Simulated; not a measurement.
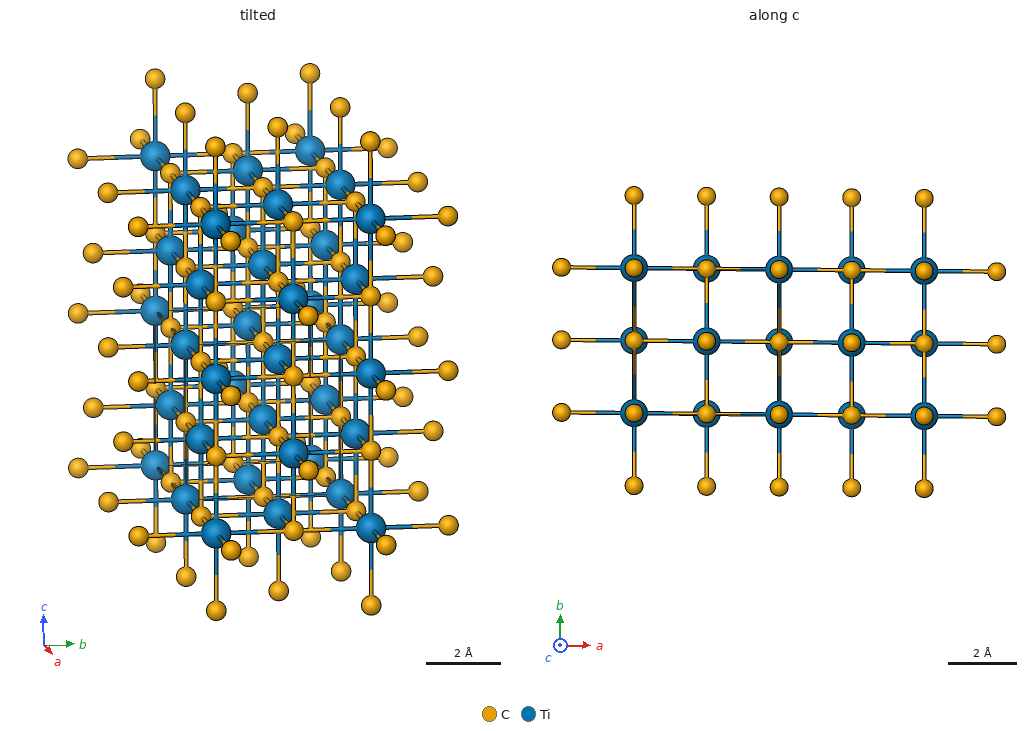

The image is a ball-and-stick drawing of a crystal, viewed slightly off an axis and along the c axis. A block of 2×1×2 cells is shown, with one drawn cell (a repeat of the simulation cell) in solid outline. A few atoms beyond the faces are included. Cell: a = 4.328 Å, b = 4.328 Å, c = 4.328 Å, α = 90.57°, β = 90.57°, γ = 90.57°.

- This is TiC.
- Strictly the space group is R-3m (No. 166, within 0.01 Å). It is a distorted form of a face-centred cubic structure, space group Fm-3m (No. 225) within 0.25 Å: rock salt (NaCl type).
- In the cell are 4 Ti, 4 C, which makes 4 formula units.
- C is coordinated by six Ti in an octahedral arrangement at about 2.2 Å. About every Ti there are six C in an octahedral arrangement at about 2.2 Å. Not all metal-metal contacts are counted.
- The bonds build a three-dimensional framework.

Its origin is a structure as deposited in the Crystallography Open Database. The cell was then strained or its atoms displaced on purpose. The program was used for an electronic-structure calculation on it.

At this level of theory the cell isn't at rest (stretched, at -6 GPa), so its distances can differ from those at equilibrium, the more so the softer the solid.

Run time: the run behind this (2 atoms in its input) needed 11 s on one thread of AMD EPYC 9R45 (Zen 5), with a peak memory of 0.79 GiB. The command was `dft run input.yaml --threads 1 --pin off --max-ram 3072MiB --backend cpu --events-out ev --progress --plain --runs-dir out`. The host was shared, and the program was a development build.
